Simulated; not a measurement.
System: LaHg, space group Pm-3m (No. 221).

Structure:
```cif
data_structure
_symmetry_space_group_name_H-M 'P 1'
_symmetry_Int_Tables_number 1
_cell_length_a 3.8370
_cell_length_b 3.8370
_cell_length_c 3.8370
_cell_angle_alpha 90.000
_cell_angle_beta 90.000
_cell_angle_gamma 90.000
_cell_volume 56.49
loop_
_atom_site_label
_atom_site_type_symbol
_atom_site_fract_x
_atom_site_fract_y
_atom_site_fract_z
_atom_site_occupancy
La1 La 0.50000 0.50000 0.50000 1
Hg1 Hg 0.00000 0.00000 0.00000 1
```

Input of one of the runs behind the figure:
```
crystal:
  lattice:
    - [3.8624113366, 0.0, 0.0]
    - [0.0, 3.8624113366, 0.0]
    - [0.0, 0.0, 3.8624113366]
  atoms:
    - { symbol: La, position: [0.5, 0.5, 0.5] }
    - { symbol: Hg, position: [0.0, 0.0, 0.0] }
kpoints:
  mp_grid: { grid: [11, 11, 11] }
scf:
  occupations: { method: fermi_dirac, width: 0.08 }
hamiltonian:
  xc: lda
  pseudopotentials: { kind: paw }
output:
  forces: true
  stress: true
  eigenvalues: true
  efg: { contact_densities: true }
```

Launched with:
```bash
dft run input.yaml --threads 1 --pin off --max-ram 3072MiB --backend cpu --events-out ev --progress --plain --runs-dir out
```

How it was computed, with an electronic-structure code: periodic Kohn-Sham DFT of a crystal at fixed atoms, scaled to the stated factor times the given cell; pressure positive in compression. Level: LDA, no spin-orbit coupling.

method frozen-core PAW; relativity scalar; k mesh 11×11×11; occupations Fermi–Dirac; smearing width 0.08 eV; wave cutoff 420 eV; PAW set soft_2.

V(given) is 28.25 Å³/atom.

Predict the pressure against V/V(given). The V/V(given) takes the values 0.96, 0.99, 1.02, 1.06.

The pressure falls from 0.562 GPa at V/V(given) 0.96 to −4.687 GPa at 1.06, and changes sign near 0.97.

```tsv
V/V(given)	pressure (GPa)
0.96	0.562
0.99	-1.333
1.02	-2.934
1.06	-4.687
```

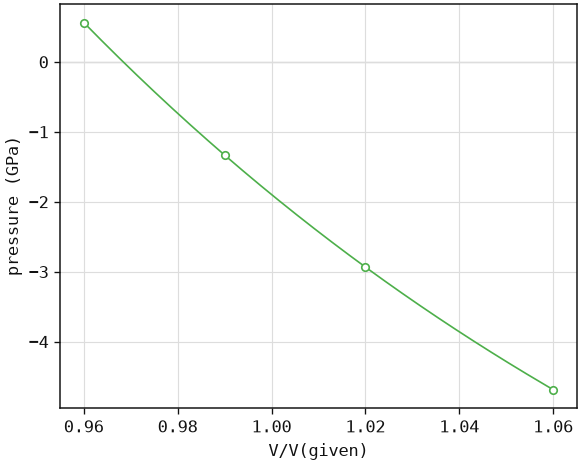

Caveats: PAW files made with PBE; no spin-orbit coupling on heavy atoms.

Timing: 4 timed runs behind this (inputs of 2 atoms) took 5 to 6.7 s of wall time each, on one thread of Intel Xeon Platinum 8375C (Ice Lake). The hosts were shared with other jobs. The program was a development build.
